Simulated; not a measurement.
**Si$_{8}$CO (slab): density, localisation and related maps**

```yaml
crystal:
  lattice:
    - [3.81552, 0.00000, 0.00000]
    - [-1.90776, 3.30433, 0.00000]
    - [0.00000, 0.00000, 29.03748]
  atoms:
    - { symbol: Si, position: [0.66667, 0.33333, 0.13775] }
    - { symbol: Si, position: [0.33333, 0.66667, 0.16519] }
    - { symbol: Si, position: [0.33333, 0.66667, 0.24646] }
    - { symbol: Si, position: [0.66667, 0.33333, 0.27389] }
    - { symbol: Si, position: [0.66667, 0.33333, 0.35502] }
    - { symbol: Si, position: [0.33333, 0.66667, 0.38205] }
    - { symbol: Si, position: [0.33333, 0.66667, 0.46496] }
    - { symbol: Si, position: [0.66667, 0.33333, 0.48859] }
    - { symbol: O, position: [0.83333, 0.66667, 0.59535] }
    - { symbol: C, position: [0.83333, 0.66667, 0.63495] }
```

A point of a scan over the structure, not its minimum; not relaxed (largest force 1.5 eV/Å); PAW files of the earlier set (soft_1).

Computed with an electronic-structure code, DFT PBE+D3(BJ), scalar-relativistic, plane waves, PAW.

In a PAW calculation such maps are meaningful between the atoms, not at the nuclei.

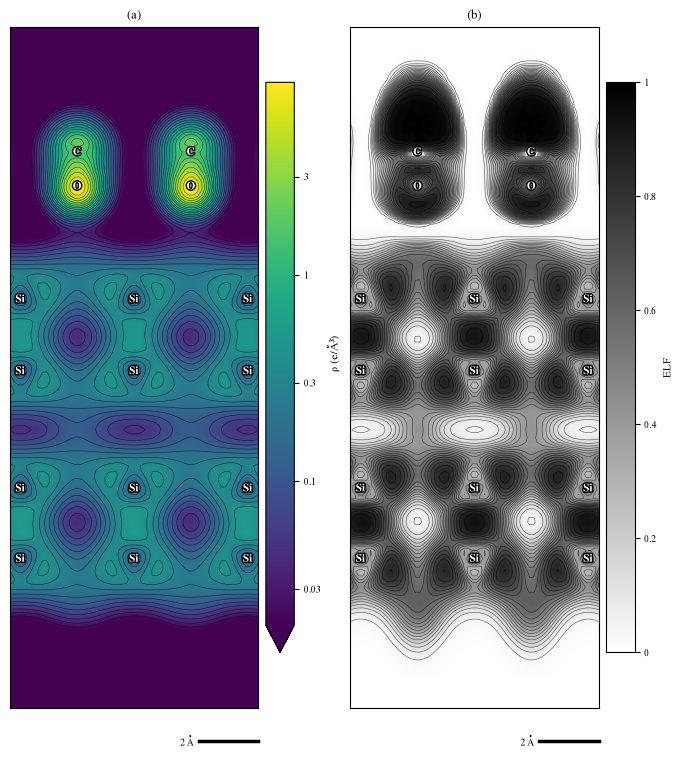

Figure 1. (a) valence charge density (pseudo); (b) ELF on the (010) plane of the calculation cell, a cut from vacuum to vacuum.

**What do the fields say about this system?**

- Atoms in the plane: Si, O and C.
- C–O (1.15 Å): ρ is about 4 e/Å³ halfway; the ELF peaks at about 0.85 between the atoms.
- Si–Si (2.36 Å): ρ at the midpoint is about 0.53 e/Å³; the ELF peaks at about 0.95 between the atoms.
- Si–Si (2.41 Å): ρ is about 0.49 e/Å³ halfway; the ELF peaks at about 0.90 between the atoms.
- The density dies away to nearly zero in the vacuum.
- The ELF also peaks beside O, away from the bonds: lone-pair regions.

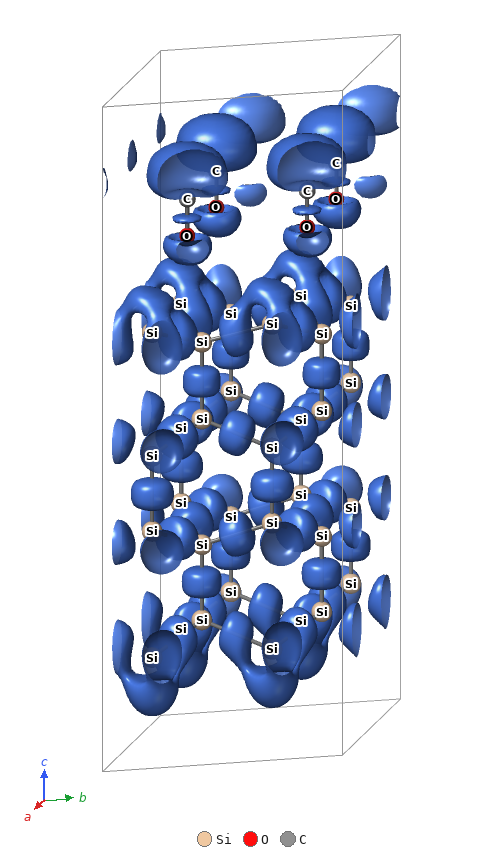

Figure 2. Isosurface of the ELF at 0.8 (blue), seen slightly off an axis. Core shells and regions of very low density are left out. Sticks mark near contacts.

**Identify the bonds, lone pairs and shells in this picture.**

At this value the surface marks out one region between bonded C–O atoms, nine regions between bonded Si–Si atoms, two regions on Si in which the atom's valence shell and bonds are merged, one lobe on C, pointing away from the bonds (lone pairs) and one lobe on O, pointing away from the bonds (lone pairs, which may merge into one lobe), counted in one cell of 10 atoms. Counts are for one cell; the picture repeats the cell along the surface. Along the contacts the grid gives the following. Si–Si (2.31 Å): the ELF peaks at about 0.95 between the atoms.

**Metal or insulator at this level of theory?**

It has no gap at the Fermi level in this calculation.

The PBE+D3(BJ) single point behind this (10 atoms in its input) took 83 s of wall time on one thread of Arm Neoverse N1, with a peak memory of 0.57 GiB. Launch command: `dft run input.yaml --threads 1 --pin off --max-ram 3072MiB --backend cpu --events-out ev --progress --plain --runs-dir out`. The host was shared with other jobs. The program was a development build.
